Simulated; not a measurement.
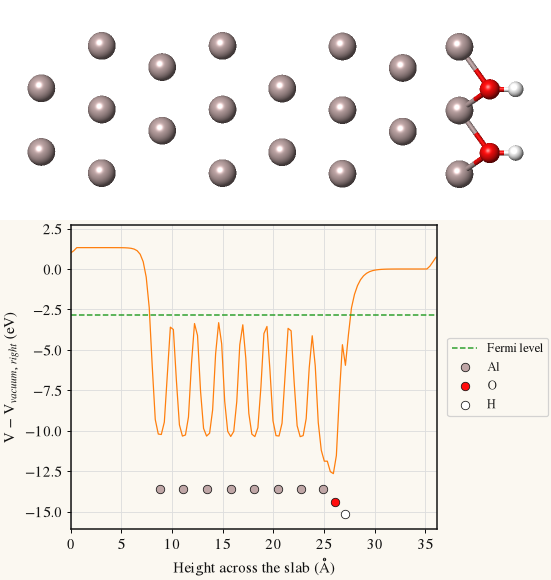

Plane-averaged electrostatic potential energy of an electron across the slab; circles at the bottom mark the heights of the atoms (positions after relaxation). The structure is drawn too.

System: a (001) slab cut from Al (P6_3/mmc), of composition Al₈HO (not the bulk's), ended by Al planes, 10 atoms in the cell.

Method: DFT PBEsol, scalar-relativistic, plane waves, PAW, no spin polarisation, 12×12×1 k mesh, Gaussian smearing of 0.1 eV.

Read off the work function of each face.

Answer. The work function is 2.82 eV at the right face and 4.14 eV at the left.

Do the two faces differ, and what does that say about the slab's dipole?

Answer. The vacuum level is 1.32 eV higher at the left than at the right, so the slab carries a dipole along its normal; the ramp in the vacuum, at or near the edge of the plot, is the dipole correction that keeps each side flat.

The electron count is odd and the run has no spin polarisation, so a magnetic state may lie lower.

The PBEsol relaxation behind this (10 atoms in its input) took 3.2 min of wall time on 2 threads of Intel Xeon at 2.7 GHz, with a peak memory of 0.77 GiB. The host was shared, and the program was a development build.
